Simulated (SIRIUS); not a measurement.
# Mo (Im-3m) in SIRIUS: convergence with lmax of the potential

Aim: find how far lmax of the potential must go before the results for Mo settle, at PBEsol. This setting moves, with any that are tied to it; all else stays.

All numbers are computed with SIRIUS 7.12.0; they aren't measurements. Logs are shortened: lines on timing, memory, paths and dates and some standing lists are left out, and cuts for length are marked. The log counts tension as positive stress, the text compression.

### Step 1. The crystal as given

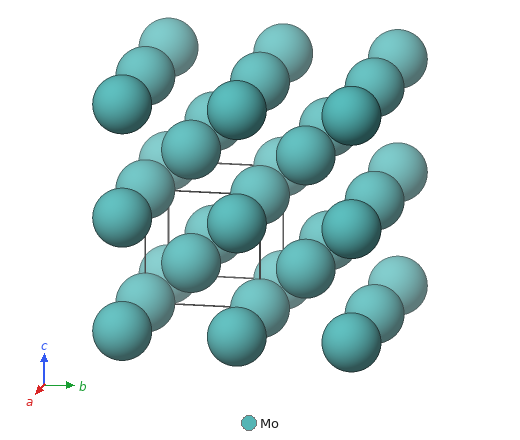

The structure, seen slightly off an axis (molybdenum teal).

### Step 2. With lmax of the potential 2

File sirius.json:

```json
{
  "control": {
    "processing_unit": "cpu",
    "std_evp_solver_name": "lapack",
    "gen_evp_solver_name": "lapack",
    "verbosity": 2,
    "print_forces": true,
    "ortho_rf": true,
    "use_second_variation": true,
    "rmt_max": 3.0,
    "num_bands_to_print": 15,
    "save_wf": true
  },
  "parameters": {
    "electronic_structure_method": "full_potential_lapwlo",
    "xc_functionals": ["XC_GGA_X_PBE_SOL", "XC_GGA_C_PBE_SOL"],
    "core_relativity": "dirac",
    "valence_relativity": "iora",
    "num_fv_states": 15,
    "smearing": "fermi_dirac",
    "smearing_width": 0.0018374661,
    "pw_cutoff": 20,
    "gk_cutoff": 3.46,
    "lmax_apw": 10,
    "lmax_rho": 2,
    "lmax_pot": 2,
    "num_mag_dims": 0,
    "auto_rmt": 0,
    "ngridk": [12, 12, 12],
    "shiftk": [0, 0, 0],
    "num_dft_iter": 80,
    "energy_tol": 1e-07,
    "density_tol": 1e-05,
    "use_symmetry": true
  },
  "settings": {"tol_ne": 1e-10},
  "iterative_solver": {"type": "exact"},
  "mixer": {"type": "anderson", "beta": 0.5, "max_history": 8},
  "unit_cell": {
    "lattice_vectors": [
      [-2.9929651906, 2.9929651906, 2.9929651906],
      [2.9929651906, -2.9929651906, 2.9929651906],
      [2.9929651906, 2.9929651906, -2.9929651906]
    ],
    "atom_types": ["Mo"],
    "atom_files": {"Mo": "Mo.json"},
    "atoms": {"Mo": [[0.0, 0.0, 0.0]]}
  }
}
```

File Mo.json:

```json
{
  "name": "molybdenum",
  "symbol": "Mo",
  "number": 42,
  "mass": 95.96,
  "rmin": 1e-06,
  "rmt": 2.54,
  "nrmt": 800,
  "rinf": 17.03,
  "core": "1s2s2p3s3p3d",
  "valence": [
    {"basis": [{"enu": 0.24, "dme": 0, "n": 0, "auto": 0}, {"enu": 0.24, "dme": 1, "n": 0, "auto": 0}]},
    {"l": 0, "n": 1, "basis": [{"enu": 0.34, "dme": 0, "n": 0, "auto": 0}]},
    {"l": 1, "n": 2, "basis": [{"enu": 0.34, "dme": 0, "n": 0, "auto": 0}]},
    {"l": 2, "n": 3, "basis": [{"enu": 0.34, "dme": 0, "n": 0, "auto": 0}]},
    {"l": 3, "n": 4, "basis": [{"enu": 0.34, "dme": 0, "n": 0, "auto": 0}]}
  ],
  "lo": [
    {"l": 0, "basis": [{"enu": 0.34, "dme": 0, "n": 0, "auto": 0}, {"enu": 0.34, "dme": 1, "n": 0, "auto": 0}]},
    {
      "l": 0,
      "basis": [{"enu": -1.8759, "dme": 0, "n": 4, "auto": 1}, {"enu": -1.8759, "dme": 1, "n": 4, "auto": 1}]
    },
    {
      "l": 0,
      "basis": [{"enu": -1.8759, "dme": 1, "n": 4, "auto": 1}, {"enu": 0.34, "dme": 0, "n": 0, "auto": 0}]
    },
    {"l": 0, "basis": [{"enu": 0.34, "dme": 0, "n": 0, "auto": 0}, {"enu": 2.82, "dme": 0, "n": 0, "auto": 0}]},
    {"l": 1, "basis": [{"enu": 0.34, "dme": 0, "n": 0, "auto": 0}, {"enu": 0.34, "dme": 1, "n": 0, "auto": 0}]},
    {
      "l": 1,
      "basis": [{"enu": -0.9313, "dme": 0, "n": 4, "auto": 1}, {"enu": -0.9313, "dme": 1, "n": 4, "auto": 1}]
    },
    {
      "l": 1,
      "basis": [{"enu": -0.9313, "dme": 1, "n": 4, "auto": 1}, {"enu": 0.34, "dme": 0, "n": 0, "auto": 0}]
    },
    {"l": 1, "basis": [{"enu": 0.34, "dme": 0, "n": 0, "auto": 0}, {"enu": 3.192, "dme": 0, "n": 0, "auto": 0}]},
    {"l": 2, "basis": [{"enu": 0.34, "dme": 0, "n": 0, "auto": 0}, {"enu": 0.34, "dme": 1, "n": 0, "auto": 0}]},
    {"l": 2, "basis": [{"enu": 0.34, "dme": 1, "n": 0, "auto": 0}, {"enu": 0.34, "dme": 2, "n": 0, "auto": 0}]},
    {"l": 2, "basis": [{"enu": 0.34, "dme": 0, "n": 0, "auto": 0}, {"enu": 2.758, "dme": 0, "n": 0, "auto": 0}]},
    {"l": 3, "basis": [{"enu": 0.34, "dme": 0, "n": 0, "auto": 0}, {"enu": 0.34, "dme": 1, "n": 0, "auto": 0}]},
    {"l": 3, "basis": [{"enu": 0.34, "dme": 0, "n": 0, "auto": 0}, {"enu": 3.037, "dme": 0, "n": 0, "auto": 0}]}
  ],
  "free_atom": [... radial grid and density of the free atom, the start of the SCF ...]
}
```

File sirius_start.json:

```json
{
  "control": {
    "processing_unit": "cpu",
    "std_evp_solver_name": "lapack",
    "gen_evp_solver_name": "lapack",
    "verbosity": 1,
    "print_forces": false,
    "ortho_rf": true,
    "use_second_variation": true,
    "rmt_max": 3.0,
    "num_bands_to_print": 15,
    "save_wf": false
  },
  "parameters": {
    "electronic_structure_method": "full_potential_lapwlo",
    "xc_functionals": ["XC_LDA_X", "XC_LDA_C_PW"],
    "core_relativity": "dirac",
    "valence_relativity": "iora",
    "num_fv_states": 15,
    "smearing": "fermi_dirac",
    "smearing_width": 0.0055123983,
    "pw_cutoff": 20,
    "gk_cutoff": 2.77,
    "lmax_apw": 10,
    "lmax_rho": 2,
    "lmax_pot": 2,
    "num_mag_dims": 0,
    "auto_rmt": 0,
    "ngridk": [5, 5, 5],
    "shiftk": [0, 0, 0],
    "num_dft_iter": 30,
    "energy_tol": 0.01,
    "density_tol": 0.05,
    "use_symmetry": true
  },
  "settings": {"tol_ne": 1e-10},
  "iterative_solver": {"type": "exact"},
  "mixer": {"type": "anderson", "beta": 0.5, "max_history": 8},
  "unit_cell": {
    "lattice_vectors": [
      [-2.9929651906, 2.9929651906, 2.9929651906],
      [2.9929651906, -2.9929651906, 2.9929651906],
      [2.9929651906, 2.9929651906, -2.9929651906]
    ],
    "atom_types": ["Mo"],
    "atom_files": {"Mo": "Mo.json"},
    "atoms": {"Mo": [[0.0, 0.0, 0.0]]}
  }
}
```

Potentials or basis: all-electron FP-LAPW, apw+lo standard.

On the command line:

```
$ OMP_NUM_THREADS=1 sirius.scf --input=sirius_start.json --output=start.json
$ OMP_NUM_THREADS=1 sirius.scf --input=sirius.json --output=output.json --task=1
```

Output:

```text
[info] SIRIUS version : 7.12.0
[info] number of MPI ranks           : 1
[info] MPI grid                      : 1 1
[info] maximum number of OMP threads : 1
[fft] FFT context for density and potential
[fft] =====================================
[fft]   plane wave cutoff                     : 20
[fft]   grid size                             : 36 36 36   total : 46656
[fft]   grid limits                           : -17 18   -17 18   -17 18
[fft]   number of G-vectors within the cutoff : 14579
[fft]   number of G-shells                    : 400
[fft] FFT context for coarse grid
[fft] =====================================
[fft]   plane wave cutoff                     : 6.92
[fft]   grid size                             : 15 15 15   total : 3375
[fft]   grid limits                           : -7 7   -7 7   -7 7
[fft]   number of G-vectors within the cutoff : 603
[fft]   number of G-shells                    : 26
[unit cell] lattice vectors
[unit cell]   a1 :      -2.9929651906      2.9929651906      2.9929651906
[unit cell]   a2 :       2.9929651906     -2.9929651906      2.9929651906
[unit cell]   a3 :       2.9929651906      2.9929651906     -2.9929651906
[unit cell] reciprocal lattice vectors
[unit cell]   b1 :      -0.0000000000      1.0496589347      1.0496589347
[unit cell]   b2 :       1.0496589347     -0.0000000000      1.0496589347
[unit cell]   b3 :       1.0496589347      1.0496589347     -0.0000000000
[unit cell] unit cell volume :       107.24202078 [a.u.^3]
[unit cell] 1/sqrt(omega)    :         0.09656450
[unit cell] MT volume        :        68.64197317 (64.01%)
[unit cell] IT volume        :        38.60004761 (35.99%)
[unit cell] number of atom types : 1
[unit cell] type id : 0 symbol : Mo mt_radius :   2.540000 num_atoms : 1
[unit cell] total number of atoms : 1
[unit cell] number of symmetry classes : 1
[unit cell] atom id  type id  class id             position                      vector_field
[unit cell] ------------------------------------------------------------------------------------------
[unit cell]      0        0        0      0.00000   0.00000   0.00000      0.00000   0.00000   0.00000
[unit cell] atom id         position (Cartesian, a.u.)
[unit cell] ---------------------------------------------
[unit cell]      0       0.000000    0.000000    0.000000
[unit cell] class id : 0 atom id : 0
[unit cell] minimum bond length:     5.183968
[sym] space group number   : 229
[sym] international symbol : Im-3m
[... 311 lines left out ...]
[diagonalize] ik:    3   -1.813445   -0.862653   -0.845255   -0.837556    0.238119    0.344399    0.374608    0.470337    0.471796    0.493477    0.966149    1.014004    1.116185    1.231137    1.297159
[diagonalize] ik:    4   -1.811152   -0.874660   -0.849095   -0.837667    0.248470    0.327219    0.403190    0.482805    0.500788    0.527723    0.918570    0.948311    1.189791    1.210151    1.300090
[diagonalize] ...
[diagonalize] ik:   67   -1.804057   -0.874904   -0.866577   -0.863002    0.255289    0.266164    0.470171    0.486748    0.581729    0.740433    0.796844    0.870276    1.118888    1.145376    1.268351
[diagonalize] ik:   68   -1.803682   -0.872915   -0.869632   -0.863915    0.251275    0.256646    0.475447    0.528885    0.564873    0.739040    0.822473    0.828539    1.131615    1.156518    1.232999
[diagonalize] ik:   69   -1.803322   -0.871039   -0.868640   -0.868640    0.243308    0.249881    0.526456    0.526456    0.557468    0.706055    0.834223    0.834223    1.114737    1.168581    1.224342
[diagonalize] ik:   70   -1.802875   -0.872022   -0.869789   -0.868849    0.238247    0.240352    0.537979    0.545057    0.576963    0.757126    0.774649    0.799529    1.152727    1.167684    1.182669
[diagonalize] ik:   71   -1.802439   -0.870946   -0.870946   -0.870946    0.231604    0.231604    0.575287    0.575287    0.575287    0.761285    0.761285    0.761285    1.132477    1.180847    1.180847
[generate_core_charge_density] atom class : 0
[generate_core_charge_density]   n,l,k : 1 0 1  energy :        -727.13540765
[generate_core_charge_density]   n,l,k : 2 0 1  energy :        -102.22298039
[generate_core_charge_density]   n,l,k : 2 1 1  energy :         -94.01346153
[generate_core_charge_density]   n,l,k : 2 1 2  energy :         -90.10111063
[generate_core_charge_density]   n,l,k : 3 0 1  energy :         -16.93957934
[generate_core_charge_density]   n,l,k : 3 1 1  energy :         -13.81655368
[generate_core_charge_density]   n,l,k : 3 1 2  energy :         -13.17197871
[generate_core_charge_density]   n,l,k : 3 2 2  energy :          -7.64703650
[generate_core_charge_density]   n,l,k : 3 2 3  energy :          -7.52491914
[find] Total energy                   :   -4047.43671835 (Ha),   -8094.87343671 (Ry)
[find] iteration : 1, RMS (target) : 7.7428e-02 (1.0000e-05) , energy difference (target) : 3.1816e-05 (1.0000e-07)
[find] Total energy                   :   -4047.43670911 (Ha),   -8094.87341822 (Ry)
[find] iteration : 2, RMS (target) : 2.6443e-03 (1.0000e-05) , energy difference (target) : 9.2436e-06 (1.0000e-07)
[find] Total energy                   :   -4047.43671127 (Ha),   -8094.87342255 (Ry)
[find] iteration : 3, RMS (target) : 8.1973e-04 (1.0000e-05) , energy difference (target) : -2.1641e-06 (1.0000e-07)
[find] Total energy                   :   -4047.43671199 (Ha),   -8094.87342398 (Ry)
[find] iteration : 4, RMS (target) : 1.1015e-04 (1.0000e-05) , energy difference (target) : -7.1790e-07 (1.0000e-07)
[... 10 lines left out ...]
[find] valence_eval_sum               :      -6.61550584
[find] core_eval_sum                  :   -2396.61901565
[find] kinetic energy                 :    4195.70685703
[find] enuc                           :   -4901.90707915
[find] <rho|V^{XC}>                   :    -159.89175538
[find] <rho|E^{XC}>                   :    -121.71175546
[find] <mag|B^{XC}>                   :       0.00000000
[find] <rho|V^{H}>                    :   -6439.04962314
[find] smearing (-TS)                 :      -0.00008500
[find] SCF correction                 :       0.00007717
[find] Total energy                   :   -4047.43671198 (Ha),   -8094.87342396 (Ry)
[find] Free energy (E-TS)             :   -4047.43679698 (Ha),   -8094.87359396 (Ry)
[find] band gap (eV)                  :       0.00000000
[find] Efermi                         :       0.44322096
[find] iteration : 5, RMS (target) : 3.3651e-06 (1.0000e-05) , energy difference (target) : 1.1128e-08 (1.0000e-07)
[find] converged after 6 SCF iterations!
[find] Charges and magnetic moments
[find] --------------------------------------------------------------------------------
[find] atom      charge    core leakage
[find] --------------------------------------------------------------------------------
[find]    0   40.430626    4.967786e-07
[find] total core leakage    : 4.96778567e-07
[find] interstitial charge   : 1.569371
[find] total charge          : 41.999998
[find] Energy
[find] --------------------------------------------------------------------------------
[find] valence_eval_sum               :      -6.61550584
[find] core_eval_sum                  :   -2396.61901565
[find] kinetic energy                 :    4195.70685703
[find] enuc                           :   -4901.90707915
[find] <rho|V^{XC}>                   :    -159.89175538
[find] <rho|E^{XC}>                   :    -121.71175546
[find] <mag|B^{XC}>                   :       0.00000000
[find] <rho|V^{H}>                    :   -6439.04962314
[find] smearing (-TS)                 :      -0.00008500
[find] SCF correction                 :       0.00007717
[find] Total energy                   :   -4047.43671198 (Ha),   -8094.87342396 (Ry)
[find] Free energy (E-TS)             :   -4047.43679698 (Ha),   -8094.87359396 (Ry)
[find] band gap (eV)                  :       0.00000000
[find] Efermi                         :       0.44322096
[ground_state]
[ground_state] ==== total Forces in Ha/bohr =====
[ground_state] atom:    0, force:       0.0000000      0.0000000      0.0000000
[ground_state] ==== contribution from density =====
[ground_state] atom:    0, force:       0.0000000      0.0000000      0.0000000
[ground_state] ==== contribution from Hartree potential =====
[ground_state] atom:    0, force:       0.0000000      0.0000000      0.0000000
[ground_state] ==== contribution from IBS =====
[ground_state] atom:    0, force:       0.0000000      0.0000000      0.0000000
```

Run time: 15 s. Hardware: 1 thread of Arm Neoverse V1, shared host; peak memory 0.17 GiB.

Results:

```
Free energy                                       : -110136.3660 eV
Band gap on the k mesh                            : none (metal or under the smearing width)
All electrons inside the program's atomic spheres : Mo 40.43 (radii Mo 2.54 bohr)
```

### Step 3. With lmax of the potential 3

Changes to sirius.json since step 2:

```diff
@@ -24,4 +24,4 @@
     "lmax_apw": 10,
-    "lmax_rho": 2,
-    "lmax_pot": 2,
+    "lmax_rho": 3,
+    "lmax_pot": 3,
     "num_mag_dims": 0,
```

Mo.json is that of step 2.

Changes to sirius_start.json since step 2:

```diff
@@ -24,4 +24,4 @@
     "lmax_apw": 10,
-    "lmax_rho": 2,
-    "lmax_pot": 2,
+    "lmax_rho": 3,
+    "lmax_pot": 3,
     "num_mag_dims": 0,
```

Potentials or basis: all-electron FP-LAPW, apw+lo standard.

On the command line:

```
$ OMP_NUM_THREADS=1 sirius.scf --input=sirius_start.json --output=start.json
$ OMP_NUM_THREADS=1 sirius.scf --input=sirius.json --output=output.json --task=1
```

Run time: 16 s. Hardware: 1 thread of Arm Neoverse V1, shared host; peak memory 0.18 GiB.

What came out:

```
Free energy                                       : -110136.3660 eV
Band gap on the k mesh                            : none (metal or under the smearing width)
All electrons inside the program's atomic spheres : Mo 40.43 (radii Mo 2.54 bohr)
```

### Step 4. With lmax of the potential 4

Changes to sirius.json since step 3:

```diff
@@ -24,4 +24,4 @@
     "lmax_apw": 10,
-    "lmax_rho": 3,
-    "lmax_pot": 3,
+    "lmax_rho": 4,
+    "lmax_pot": 4,
     "num_mag_dims": 0,
```

Mo.json is that of step 3.

Changes to sirius_start.json since step 3:

```diff
@@ -24,4 +24,4 @@
     "lmax_apw": 10,
-    "lmax_rho": 3,
-    "lmax_pot": 3,
+    "lmax_rho": 4,
+    "lmax_pot": 4,
     "num_mag_dims": 0,
```

On the command line:

```
$ OMP_NUM_THREADS=1 sirius.scf --input=sirius_start.json --output=start.json
$ OMP_NUM_THREADS=1 sirius.scf --input=sirius.json --output=output.json --task=1
```

Wall time 16 s (1 thread of Arm Neoverse V1, shared host); peak memory 0.19 GiB.

Results:

| Item | Value |
| --- | --- |
| Free energy | -110136.4258 eV |
| Band gap on the k mesh | none (metal or under the smearing width) |
| All electrons inside the program's atomic spheres | Mo 40.43 (radii Mo 2.54 bohr) |

### Step 5. With lmax of the potential 6

Changes to sirius.json since step 4:

```diff
@@ -24,4 +24,4 @@
     "lmax_apw": 10,
-    "lmax_rho": 4,
-    "lmax_pot": 4,
+    "lmax_rho": 6,
+    "lmax_pot": 6,
     "num_mag_dims": 0,
```

Mo.json is that of step 4.

Changes to sirius_start.json since step 4:

```diff
@@ -24,4 +24,4 @@
     "lmax_apw": 10,
-    "lmax_rho": 4,
-    "lmax_pot": 4,
+    "lmax_rho": 6,
+    "lmax_pot": 6,
     "num_mag_dims": 0,
```

On the command line:

```
$ OMP_NUM_THREADS=1 sirius.scf --input=sirius_start.json --output=start.json
$ OMP_NUM_THREADS=1 sirius.scf --input=sirius.json --output=output.json --task=1
```

It took 18 s on 1 thread of Arm Neoverse V1, shared host; peak memory 0.24 GiB.

Results:

```
Free energy                                       : -110136.4229 eV
Band gap on the k mesh                            : none (metal or under the smearing width)
All electrons inside the program's atomic spheres : Mo 40.43 (radii Mo 2.54 bohr)
```

### Step 6. With lmax of the potential 8

Changes to sirius.json since step 5:

```diff
@@ -24,4 +24,4 @@
     "lmax_apw": 10,
-    "lmax_rho": 6,
-    "lmax_pot": 6,
+    "lmax_rho": 8,
+    "lmax_pot": 8,
     "num_mag_dims": 0,
```

Mo.json is that of step 5.

Changes to sirius_start.json since step 5:

```diff
@@ -24,4 +24,4 @@
     "lmax_apw": 10,
-    "lmax_rho": 6,
-    "lmax_pot": 6,
+    "lmax_rho": 8,
+    "lmax_pot": 8,
     "num_mag_dims": 0,
```

Potentials or basis: all-electron FP-LAPW, apw+lo standard.

On the command line:

```
$ OMP_NUM_THREADS=1 sirius.scf --input=sirius_start.json --output=start.json
$ OMP_NUM_THREADS=1 sirius.scf --input=sirius.json --output=output.json --task=1
```

Wall time 22 s (1 thread of Arm Neoverse V1, shared host); peak memory 0.29 GiB.

The run converged. Its results:

- Free energy: -110136.4228 eV
- Band gap on the k mesh: none (metal or under the smearing width)
- All electrons inside the program's atomic spheres: Mo 40.43 (radii Mo 2.54 bohr)

### Step 7. With lmax of the potential 10

Changes to sirius.json since step 6:

```diff
@@ -24,4 +24,4 @@
     "lmax_apw": 10,
-    "lmax_rho": 8,
-    "lmax_pot": 8,
+    "lmax_rho": 10,
+    "lmax_pot": 10,
     "num_mag_dims": 0,
```

Mo.json is that of step 6.

Changes to sirius_start.json since step 6:

```diff
@@ -24,4 +24,4 @@
     "lmax_apw": 10,
-    "lmax_rho": 8,
-    "lmax_pot": 8,
+    "lmax_rho": 10,
+    "lmax_pot": 10,
     "num_mag_dims": 0,
```

On the command line:

```
$ OMP_NUM_THREADS=1 sirius.scf --input=sirius_start.json --output=start.json
$ OMP_NUM_THREADS=1 sirius.scf --input=sirius.json --output=output.json --task=1
```

Wall time 28 s (1 thread of Arm Neoverse V1, shared host); peak memory 0.37 GiB.

It converged, with:

* Free energy: -110136.4228 eV
* Band gap on the k mesh: none (metal or under the smearing width)
* All electrons inside the program's atomic spheres: Mo 40.43 (radii Mo 2.54 bohr)

### Step 8. Result

| lmax of the potential | energy less the tightest run, at zero smearing (meV/atom) | SCF cycles | CPU time (s) | peak memory (GiB) |
| --- | --- | --- | --- | --- |
| 2 | 56.70 | 6 | 15 | 0.17 |
| 3 | 56.70 | 6 | 16 | 0.18 |
| 4 | -2.98 | 6 | 16 | 0.19 |
| 6 | -0.17 | 6 | 18 | 0.24 |
| 8 | 0.01 | 6 | 22 | 0.29 |
| 10 | 0.00 | 6 | 28 | 0.37 |

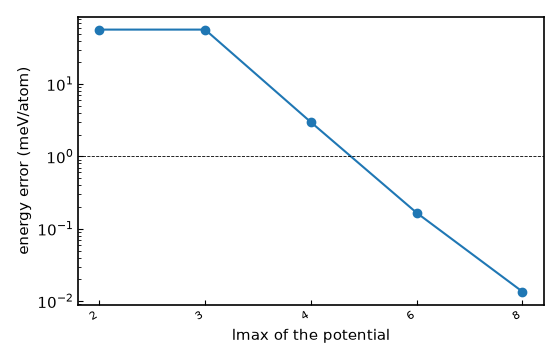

Size of the energy error against the tightest run, which is left out; errors under 0.01 meV/atom are drawn at 0.01, and the dashed line marks 1 meV/atom.

Against the tightest run, the energy stays within 1 meV/atom from 6 on. The tightest run that finished is the yardstick and may itself not be fully converged.
